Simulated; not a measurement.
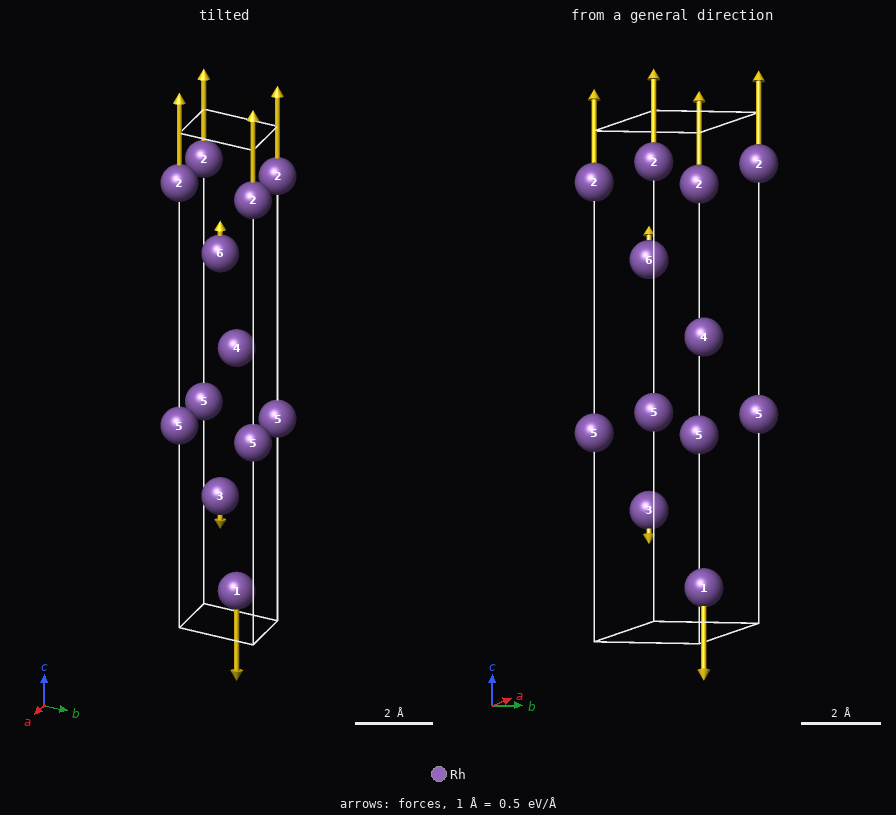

Shown here is a spheres-only view of the crystal, taken slightly off an axis and from a general direction. Thin lines show the simulation cell, with boundary atoms drawn in all their periodic places. The arrows are the computed forces on the atoms.

System: Rh. Method used: unnamed code, DFT PBEsol, scalar-relativistic, plane waves, PAW. It ran with a basis cut at 420 eV, a 25×25×5 grid in reciprocal space, Gaussian smearing of 0.15 eV, no spin polarisation.

Are the atoms in equilibrium?

Answer. No. The atoms still feel forces of up to about 0.99 eV/Å, far above a usual threshold of 0.01 to 0.03 eV/Å.

Which atom has the biggest force on it?

Answer. Rh1 and Rh2, about 0.99 eV/Å.

Its origin is a structure as deposited in the Crystallography Open Database. The crystal was then opened or pressed together across a cut. The program was used for an electronic-structure calculation on it.

Run time: the PBEsol single point behind this (6 atoms in its input) needed 14 s on 2 threads of Intel Xeon 6975P-C (Granite Rapids), with a peak memory of 1.2 GiB. The host was shared, and the program was a development build.
